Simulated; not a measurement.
## ZrO₂: geometry relaxation (part 1 of 2)

System: ZrO₂ (P2₁/c, 12 atoms in the cell).
Method: DFT, PBE, plane-wave PAW, default files, scalar-relativistic, PAW set soft_1, no spin polarisation.

The structure derives from an entry of the Crystallography Open Database. It belongs to a series of runs on one base structure; here: ions relaxed at fixed cell. Figures and captions count atoms from 1; the log counts them from 0 in places.

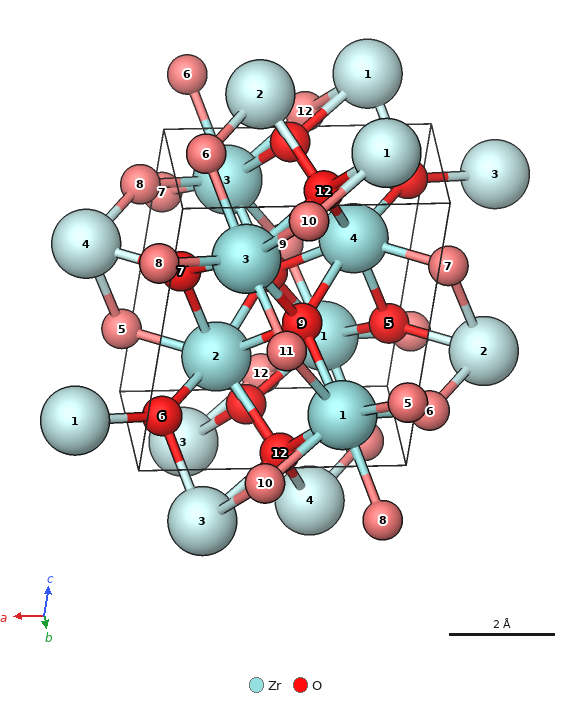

**Figure 1.** The structure as given in the input (ball-and-stick view of the cell of the calculation, seen at an oblique angle; neighbours outside the cell are drawn fainter; atoms are numbered from 1 in the order of the input). Near neighbours in the crystal (not all of them lie inside the picture): Zr has 7 O at 2.05 to 2.26 Å; O has 3 Zr at 2.05 to 2.16 Å; O has 4 Zr at 2.14 to 2.26 Å.

### Summary

- outcome: converged
- space group (tolerance 0.01 Å): P2₁/c (14)
- electrons treated: 96
- free energy: −21296.2171 eV
- Fermi energy: 12.336 eV
- gap on the k-point mesh: 3.69 eV
- pressure: 4.96 GPa
- final volume: 140.40 Å³
- field gradient V_zz (10²¹ V/m²): Zr 5.67, Zr 5.67, Zr 5.67, Zr 5.67, O 1.07, O 1.07, O 1.07, O 1.07 (the first 8 of 12 sites)
- largest force (length of the vector) at the end: 0.008 eV/Å
- final cell: a = 5.142 Å, b = 5.209 Å, c = 5.310 Å, α = 90.00°, β = 99.17°, γ = 90.00°
- hardware: 2 threads of Arm Neoverse N1, 54 GiB of memory available, shared host
- wall time: 1.7 min (CPU time 3.4 min)
- peak memory: 0.59 GiB

The program warns: the field gradients leave out spin–orbit coupling; the SCF threshold is looser than advised for the printed stress.

### Input file
```yaml
crystal:
  lattice:
    - [5.14204, 0.0, 0.0]
    - [0.0, 5.20869, 0.0]
    - [-0.8464447908, 0.0, 5.241990369]
  atoms:
    - { symbol: Zr, position: [0.2751, 0.0386, 0.209] }
    - { symbol: Zr, position: [0.7249, 0.5386, 0.291] }
    - { symbol: Zr, position: [0.7249, 0.9614, 0.791] }
    - { symbol: Zr, position: [0.2751, 0.4614, 0.709] }
    - { symbol: O, position: [0.0734, 0.3354, 0.3421] }
    - { symbol: O, position: [0.9266, 0.8354, 0.1579] }
    - { symbol: O, position: [0.9266, 0.6646, 0.6579] }
    - { symbol: O, position: [0.0734, 0.1646, 0.8421] }
    - { symbol: O, position: [0.4506, 0.7581, 0.4795] }
    - { symbol: O, position: [0.5494, 0.2581, 0.0205] }
    - { symbol: O, position: [0.5494, 0.2419, 0.5205] }
    - { symbol: O, position: [0.4506, 0.7419, 0.9795] }
kpoints:
  mp_grid: { grid: [5, 5, 5] }
scf:
  occupations: { method: fermi_dirac, width: 0.01 }
hamiltonian:
  xc: pbe
  pseudopotentials: { kind: paw, paw: { folder: soft_1 } }
output:
  forces: true
  stress: true
  populations: true
  efg:
    quadrupole_moments_barn: { Zr: -0.176, O: -0.02558 }
    contact_densities: true
  write_density: true
  write_potential: true
  elf: true
  volumetric_format: npy
relax:
  f_tol: 0.02
  max_steps: 60
```

Run as:
```bash
dft run input.yaml --threads 2 --pin off --max-ram 4096MiB --backend cpu --events-out ev --progress --plain --runs-dir out
```

### What the program printed
```
Warning: output.stress: scf.convergence.dr2_threshold = 1e-7 eV (the SCF's general default) is looser than the 1.2e-9 eV advised for a printed stress (1e-10 eV for each atom of the cell: 12). What an SCF threshold leaves in a stress goes as its square root, and in the free energy as the threshold itself, and one threshold admits the most on a small cell: of the crystals measured, under no hybrid functional and no lock of the moments, on runs that ended without the residual-converged pass, on stresses that held no estimate of that error, the worst erred by over 100 MPa in a component at 1e-7 eV an atom and by under 5 at 1e-10. Every solve of this run answers to scf.convergence.dr2_threshold, and the tensor of one is reported: a single SCF on the reported geometry and on this run's grids (its basis.xc_grid and basis.ecutrho_ratio typed), with scf.convergence.dr2_threshold at 1.2e-9 eV or tighter, prints it and tightens no other solve. Else set scf.convergence.dr2_threshold to 1.2e-9 eV or tighter. The threshold is an SCF's pass mark: one that does not reach it within its budget of iterations ends unconverged, or closes short of it on a stop that the run arms, and scf.convergence.dr2_threshold's page says what that costs each kind of run
Zr: output.efg is read without spin–orbit coupling, which moves field gradients at and beside such atoms by some per cent and up to a factor of two; PAW files take it under magnetization.noncollinear and magnetization.spin_orbit
Engine: dft, aarch64-unknown-linux-gnu
Pseudopotentials: kind: paw
Pseudopotential: Zr, paw, valence charge 12, recommended cutoff 420 eV (normal), [file]
Pseudopotential: O, paw, valence charge 6, recommended cutoff 420 eV (normal), [file]
Functional definition: PBE
  parameter kappa = 0.804
  parameter beta = 0.06672455060314922
  exchange = pbe_x(kappa = kappa, mu = beta*pi^2/3)
  correlation = pbe_c(beta = beta)
Crystal: 12 atoms, lattice volume = 140.398 Å³
Basis set: ecut = 420 eV, 2747 PW (Γ), exchange–correlation on 72×72×72 points (8 copies of the dense FFT grid, shifted against one another)
Bands: 60, of which v1, the nominal top of the filled ones, is band 48 counted from 1 (47 counted from 0)
Symmetry: 4 space group operations
Space group: P21/c (ITA 14), of the structure as read, at distance tolerance 5.2e-5 Å
k-points: 39 of 125
Non-local potential: Zr, projectors of the file, l = 0: 3, l = 1: 2, l = 2: 2, l = 3: 1
Non-local potential: O, projectors of the file, l = 0: 2, l = 1: 2, l = 2: 1
PAW form: soft (Blöchl's): semilocal exchange-correlation on the pseudo side does not see the compensation charge
PAW one-centre angular grid: Zr, 590 points (default); XC on 64 Gauss nodes
PAW one-centre angular grid: O, 110 points (default); XC on 64 Gauss nodes
Initial density: superposition of atomic densities (chi_scale 0.1, normalization cell, long waves kept (reshape's long-wave potential 0.01 eV rms))
Initial wavefunctions: pseudopotential atomic-orbital guess
Functional: x = pbe(κ = 0.804, μ = 0.2195149727645171), c = pbe(β = 0.06672455060314922)
SCF iter   1: F=—  HF=-21296.684690 eV  |F-HF|=—  |Δ(HF+E_count)|=         —  Δρ=5.73e-2  dr2=4.55e0  ethr=3.10e-3  ⟨swp⟩=5.1  Hψ=8708  notcnv=0  defer=19
preconditioner: auto → Resta (q_TF=auto, 2.561 Å⁻¹)  ε∞=4.0  [insulator: Δε(μ)=3.799 eV  Ē_g=16.861 eV  σ=0.010 eV  W_gap=1.00  n_scr=34 (ndim 8)  ℏωp=29.4 eV  f_vac=0.000  D(μ)=0.00/eV (n_scr^D=0)  ε∞_Penn≈4.0]
SCF iter   2: F=—  HF=-21296.246547 eV  |F-HF|=—  |Δ(HF+E_count)|=   4.38e-1  Δρ=3.31e-2  dr2=1.25e0  ethr=3.10e-3  ⟨swp⟩=2.0  Hψ=3730  notcnv=0  defer=235
SCF iter   3: F=—  HF=-21296.226134 eV  |F-HF|=—  |Δ(HF+E_count)|=   2.04e-2  Δρ=1.56e-2  dr2=4.21e-1  ethr=1.30e-3  ⟨swp⟩=2.1  Hψ=3275  notcnv=0  defer=235
SCF iter   4: F=—  HF=-21296.182580 eV  |F-HF|=—  |Δ(HF+E_count)|=   4.36e-2  Δρ=3.50e-3  dr2=1.50e-2  ethr=4.39e-4  ⟨swp⟩=2.0  Hψ=3942  notcnv=0  defer=239
SCF iter   5: F=—  HF=-21296.196480 eV  |F-HF|=—  |Δ(HF+E_count)|=   1.39e-2  Δρ=2.33e-3  dr2=6.30e-3  ethr=1.56e-5  ⟨swp⟩=3.0  Hψ=3809  notcnv=0  defer=239
SCF iter   6: F=—  HF=-21296.195890 eV  |F-HF|=—  |Δ(HF+E_count)|=   5.90e-4  Δρ=5.38e-4  dr2=3.69e-4  ethr=6.56e-6  ⟨swp⟩=2.0  Hψ=3596  notcnv=0  defer=239
SCF iter   7: F=—  HF=-21296.196365 eV  |F-HF|=—  |Δ(HF+E_count)|=   4.75e-4  Δρ=1.11e-4  dr2=1.59e-5  ethr=3.84e-7  ⟨swp⟩=2.3  Hψ=3659  notcnv=0  defer=239
SCF iter   8: F=-21296.196388 eV  HF=-21296.196387 eV  |F-HF|=1.02e-6  |Δ(HF+E_count)|=   2.16e-5  Δρ=2.20e-5  dr2=6.87e-7  ethr=1.04e-8  ⟨swp⟩=10.1  Hψ=17643  notcnv=0
SCF 1 converged in 8 iterations: F = -21296.196388 eV  dr2 = 6.87e-7
  greatest PAW one-centre occupation: 0.997 electrons in one spin orbital (limit 2), on the Zr atom at site 3 (counted from 0), in its partial waves of l = 0
relax step   1: F+E_penalty+E_count = -21296.19638763 eV  Δ(F+E_penalty+E_count) = +0.000e0 eV  max|allowed force component| = 2.347e-1 eV/Å  Δτ_max = 0.0000 Å  (8 SCF iters, dr2 threshold 1.00e-5 eV, accepted)
Initial density: handed on by an earlier stage of this run
Initial wavefunctions: those handed on with the density
iter 1 solved again at ethr=1.64e-5 eV; its pass at ethr=3.10e-3 eV (dr2=1.58e-2 eV) is discarded
SCF iter   1: F=—  HF=-21296.203105 eV  |F-HF|=—  |Δ(HF+E_count)|=         —  Δρ=4.95e-3  dr2=1.55e-2  ethr=1.64e-5  ⟨swp⟩=2.5  Hψ=7918  notcnv=0  defer=239
preconditioner: auto → Resta (q_TF=auto, 2.561 Å⁻¹)  ε∞=4.1  [insulator: Δε(μ)=3.606 eV  Ē_g=16.723 eV  σ=0.010 eV  W_gap=1.00  n_scr=34 (ndim 8)  ℏωp=29.4 eV  f_vac=0.025  D(μ)=0.00/eV (n_scr^D=0)  ε∞_Penn≈4.1]
SCF iter   2: F=—  HF=-21296.200658 eV  |F-HF|=—  |Δ(HF+E_count)|=   2.45e-3  Δρ=2.37e-3  dr2=2.64e-3  ethr=1.61e-5  ⟨swp⟩=2.5  Hψ=3647  notcnv=0  defer=239
SCF iter   3: F=—  HF=-21296.200655 eV  |F-HF|=—  |Δ(HF+E_count)|=   2.91e-6  Δρ=9.50e-4  dr2=6.32e-4  ethr=2.75e-6  ⟨swp⟩=2.0  Hψ=3932  notcnv=0  defer=239
SCF iter   4: F=—  HF=-21296.200653 eV  |F-HF|=—  |Δ(HF+E_count)|=   2.11e-6  Δρ=2.12e-4  dr2=4.87e-5  ethr=6.58e-7  ⟨swp⟩=2.0  Hψ=3193  notcnv=0  defer=239
SCF iter   5: F=—  HF=-21296.200665 eV  |F-HF|=—  |Δ(HF+E_count)|=   1.24e-5  Δρ=1.00e-4  dr2=1.15e-5  ethr=5.07e-8  ⟨swp⟩=2.0  Hψ=3388  notcnv=0  defer=239
SCF iter   6: F=-21296.200664 eV  HF=-21296.200663 eV  |F-HF|=2.63e-7  |Δ(HF+E_count)|=   1.57e-6  Δρ=2.50e-5  dr2=6.65e-7  ethr=3.59e-9  ⟨swp⟩=9.9  Hψ=16040  notcnv=0
SCF 2 converged in 6 iterations: F = -21296.200664 eV  dr2 = 6.65e-7
relax step   2: F+E_penalty+E_count = -21296.20066369 eV  Δ(F+E_penalty+E_count) = -4.276e-3 eV  max|allowed force component| = 2.257e-1 eV/Å  Δτ_max = 0.0324 Å  (6 SCF iters, dr2 threshold 3.44e-6 eV, accepted)
SCF iter   1: F=—  HF=-21296.216785 eV  |F-HF|=—  |Δ(HF+E_count)|=         —  Δρ=2.27e-3  dr2=3.10e-3  ethr=3.58e-5  ⟨swp⟩=3.5  Hψ=4738  notcnv=0  defer=238
preconditioner: auto → Resta (q_TF=auto, 2.561 Å⁻¹)  ε∞=4.1  [insulator: Δε(μ)=3.708 eV  Ē_g=16.734 eV  σ=0.010 eV  W_gap=1.00  n_scr=34 (ndim 8)  ℏωp=29.4 eV  f_vac=0.025  D(μ)=0.00/eV (n_scr^D=0)  ε∞_Penn≈4.1]
SCF iter   2: F=—  HF=-21296.216294 eV  |F-HF|=—  |Δ(HF+E_count)|=   4.91e-4  Δρ=1.10e-3  dr2=5.41e-4  ethr=3.23e-6  ⟨swp⟩=2.3  Hψ=3808  notcnv=0  defer=238
SCF iter   3: F=—  HF=-21296.216323 eV  |F-HF|=—  |Δ(HF+E_count)|=   2.96e-5  Δρ=4.29e-4  dr2=1.33e-4  ethr=5.63e-7  ⟨swp⟩=2.0  Hψ=3701  notcnv=0  defer=238
SCF iter   4: F=—  HF=-21296.216322 eV  |F-HF|=—  |Δ(HF+E_count)|=   1.78e-6  Δρ=9.56e-5  dr2=9.68e-6  ethr=1.39e-7  ⟨swp⟩=2.0  Hψ=3194  notcnv=0  defer=238
SCF iter   5: F=-21296.216323 eV  HF=-21296.216324 eV  |F-HF|=1.27e-6  |Δ(HF+E_count)|=   2.23e-6  Δρ=4.05e-5  dr2=1.92e-6  ethr=3.32e-9  ⟨swp⟩=9.8  Hψ=16626  notcnv=0
SCF 3 converged in 5 iterations: F = -21296.216323 eV  dr2 = 1.92e-6
relax step   3: F+E_penalty+E_count = -21296.21632265 eV  Δ(F+E_penalty+E_count) = -1.566e-2 eV  max|allowed force component| = 3.941e-2 eV/Å  Δτ_max = 0.0163 Å  (5 SCF iters, dr2 threshold 3.18e-6 eV, accepted)
SCF iter   1: F=—  HF=-21296.217064 eV  |F-HF|=—  |Δ(HF+E_count)|=         —  Δρ=1.17e-3  dr2=1.79e-3  ethr=1.39e-5  ⟨swp⟩=3.1  Hψ=4716  notcnv=0  defer=242
preconditioner: auto → Resta (q_TF=auto, 2.561 Å⁻¹)  ε∞=4.1  [insulator: Δε(μ)=3.699 eV  Ē_g=16.737 eV  σ=0.010 eV  W_gap=1.00  n_scr=34 (ndim 8)  ℏωp=29.4 eV  f_vac=0.024  D(μ)=0.00/eV (n_scr^D=0)  ε∞_Penn≈4.1]
SCF iter   2: F=—  HF=-21296.216727 eV  |F-HF|=—  |Δ(HF+E_count)|=   3.37e-4  Δρ=6.35e-4  dr2=5.03e-4  ethr=1.86e-6  ⟨swp⟩=2.0  Hψ=3627  notcnv=0  defer=242
SCF iter   3: F=—  HF=-21296.216650 eV  |F-HF|=—  |Δ(HF+E_count)|=   7.69e-5  Δρ=2.68e-4  dr2=7.79e-5  ethr=5.24e-7  ⟨swp⟩=2.0  Hψ=3186  notcnv=0  defer=242
SCF iter   4: F=—  HF=-21296.216577 eV  |F-HF|=—  |Δ(HF+E_count)|=   7.24e-5  Δρ=6.71e-5  dr2=4.18e-6  ethr=8.11e-8  ⟨swp⟩=2.0  Hψ=3313  notcnv=0  defer=242
SCF iter   5: F=—  HF=-21296.216579 eV  |F-HF|=—  |Δ(HF+E_count)|=   1.33e-6  Δρ=1.71e-5  dr2=3.23e-7  ethr=4.35e-9  ⟨swp⟩=2.0  Hψ=3037  notcnv=0  defer=242
SCF iter   6: F=—  HF=-21296.216579 eV  |F-HF|=—  |Δ(HF+E_count)|=   1.44e-7  Δρ=1.07e-5  dr2=1.32e-7  ethr=1.04e-10  ⟨swp⟩=8.9  Hψ=14856  notcnv=0
SCF iter   7: F=-21296.216579 eV  HF=-21296.216579 eV  |F-HF|=6.21e-9  |Δ(HF+E_count)|=   1.83e-9  Δρ=2.00e-6  dr2=4.17e-9  ethr=1.04e-10  ⟨swp⟩=8.0  Hψ=13617  notcnv=0
SCF 4 converged in 7 iterations: F = -21296.216579 eV  dr2 = 4.17e-9
relax step   4: F+E_penalty+E_count = -21296.21657869 eV  Δ(F+E_penalty+E_count) = -2.560e-4 eV  max|allowed force component| = 4.402e-2 eV/Å  Δτ_max = 0.0138 Å  (7 SCF iters, accepted)
SCF iter   1: F=—  HF=-21296.217272 eV  |F-HF|=—  |Δ(HF+E_count)|=         —  Δρ=5.47e-4  dr2=4.16e-4  ethr=1.95e-6  ⟨swp⟩=3.2  Hψ=5357  notcnv=0  defer=238
preconditioner: auto → Resta (q_TF=auto, 2.561 Å⁻¹)  ε∞=4.1  [insulator: Δε(μ)=3.695 eV  Ē_g=16.734 eV  σ=0.010 eV  W_gap=1.00  n_scr=34 (ndim 8)  ℏωp=29.4 eV  f_vac=0.025  D(μ)=0.00/eV (n_scr^D=0)  ε∞_Penn≈4.1]
SCF iter   2: F=—  HF=-21296.217166 eV  |F-HF|=—  |Δ(HF+E_count)|=   1.06e-4  Δρ=2.72e-4  dr2=9.80e-5  ethr=4.33e-7  ⟨swp⟩=2.0  Hψ=3658  notcnv=0  defer=238
SCF iter   3: F=—  HF=-21296.217081 eV  |F-HF|=—  |Δ(HF+E_count)|=   8.44e-5  Δρ=8.01e-5  dr2=6.84e-6  ethr=1.02e-7  ⟨swp⟩=2.1  Hψ=3609  notcnv=0  defer=238
SCF iter   4: F=—  HF=-21296.217080 eV  |F-HF|=—  |Δ(HF+E_count)|=   1.22e-6  Δρ=2.49e-5  dr2=6.01e-7  ethr=7.13e-9  ⟨swp⟩=2.0  Hψ=3331  notcnv=0  defer=238
SCF iter   5: F=-21296.217080 eV  HF=-21296.217080 eV  |F-HF|=1.02e-8  |Δ(HF+E_count)|=   9.73e-9  Δρ=5.38e-6  dr2=3.29e-8  ethr=1.04e-10  ⟨swp⟩=8.6  Hψ=14698  notcnv=0
SCF 5 converged in 5 iterations: F = -21296.217080 eV  dr2 = 3.29e-8
relax step   5: F+E_penalty+E_count = -21296.21708012 eV  Δ(F+E_penalty+E_count) = -5.014e-4 eV  max|allowed force component| = 8.151e-3 eV/Å  Δτ_max = 0.0041 Å  (5 SCF iters, accepted)
```

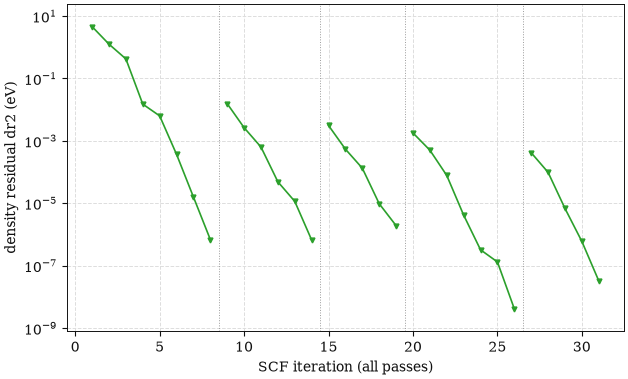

**Figure 2.** Convergence of the self-consistent field: density residual dr2 against the SCF iteration. The dotted lines part the SCF passes of the relaxation: geometry steps, rejected trials and re-solves on a re-selected basis. The 5 passes take 5 to 8 iterations each, 31 in all.

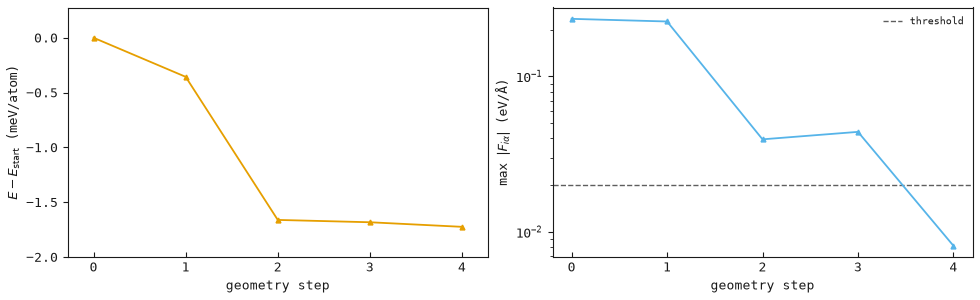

**Figure 3.** Progress of the relaxation, step by step (the first geometry is step 0 here and step 1 in the log).

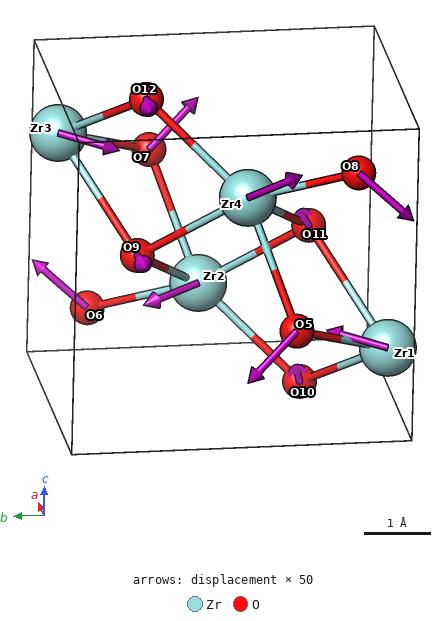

**Figure 4.** The starting structure with the displacements as pink arrows, magnified 50 times (ball-and-stick view of the cell of the calculation, seen at an oblique angle). After 4 geometry steps the energy has fallen by 1.7 meV per atom. Largest force component: 0.23 eV/Å at the start, 0.0082 eV/Å at the end. The largest moves, 0.022 Å, are those of O5, O6, O7 and O8. By element the largest moves are O 0.022 Å, Zr 0.020 Å. The lattice vectors keep their values. Among the contacts that change: Zr1–O8 2.158 → 2.169 Å, Zr1–O11 2.259 → 2.251 Å. The space group stays P2_1/c (No. 14). (Atoms are counted from 1 in the order of the input.)

```
NSCF: frozen V_eff on 39 k-points
the band table was solved once a step of the walk had ended and its energy, with any forces and stress, was formed, with the checks that follow a solve (11294 applications of the Hamiltonian). They found nothing against the state; the energy, forces and stress were not computed again (output.eigenvalues in the input reference)
SCF converged after 5 iterations
Free energy (F): -21296.217080 eV
Harris-Foulkes:  -21296.217080 eV  (|F-HF|=1.02e-8)
Internal energy: -21296.217080 eV  (E = F + TS)
E sigma→0 (E₀):  -21296.217080 eV
Fermi energy:    12.336127 eV
--- Per-component energies (eV) ---
  E_band       = -363.668960
  E_kinetic    = 2624.827432
  E_local      = -4951.343982  (includes V_loc(G=0)·N_el)
  E_nonlocal   = 705.920988
  E_hartree    = 1726.026862
  E_xc         = -1200.534310
  E_vxc        = -1473.748263  (∫ρ·V_xc dr)
  E_paw        = -13155.090520  (= ΣΔE_a)
  E_vpaw       = -721.388263  (= ΣTr[D̂ρ^β])
  E_aug_tail   = 0.006138  (compensation charges beyond the density's cutoff)
  E_ewald      = -7046.029688
  E_smearing   = -0.000000  (= −TS)
  E_closure    = 0.000000  (closes the sum)
  Σ components = -21296.217080   (vs F -21296.217080, Δ=0.00e0)
--- Forces (eV/Å), atoms counted from 1 ---
  atom   1  Zr    -0.00815112     0.00157920    -0.00145322
  atom   2  Zr     0.00815112     0.00157920     0.00145322
  atom   3  Zr     0.00815112    -0.00157920     0.00145322
  atom   4  Zr    -0.00815112    -0.00157920    -0.00145322
  atom   5  O      0.00102904    -0.00100547    -0.00037528
  atom   6  O     -0.00102904    -0.00100547     0.00037528
  atom   7  O     -0.00102904     0.00100547     0.00037528
  atom   8  O      0.00102904     0.00100547    -0.00037528
  atom   9  O     -0.00284447     0.00072054    -0.00120554
  atom  10  O      0.00284447     0.00072054     0.00120554
  atom  11  O      0.00284447    -0.00072054     0.00120554
  atom  12  O     -0.00284447    -0.00072054    -0.00120554
  max |Σ_I F_I| component: 1.73e-18 eV/Å
--- Stress (GPa, compression-positive) ---
        4.507368       0.000000      -0.340188
        0.000000       5.823405       0.000000
       -0.340188       0.000000       4.551294
  P = ⅓ Tr σ = 4.9607 GPa (49.607 kbar)
```
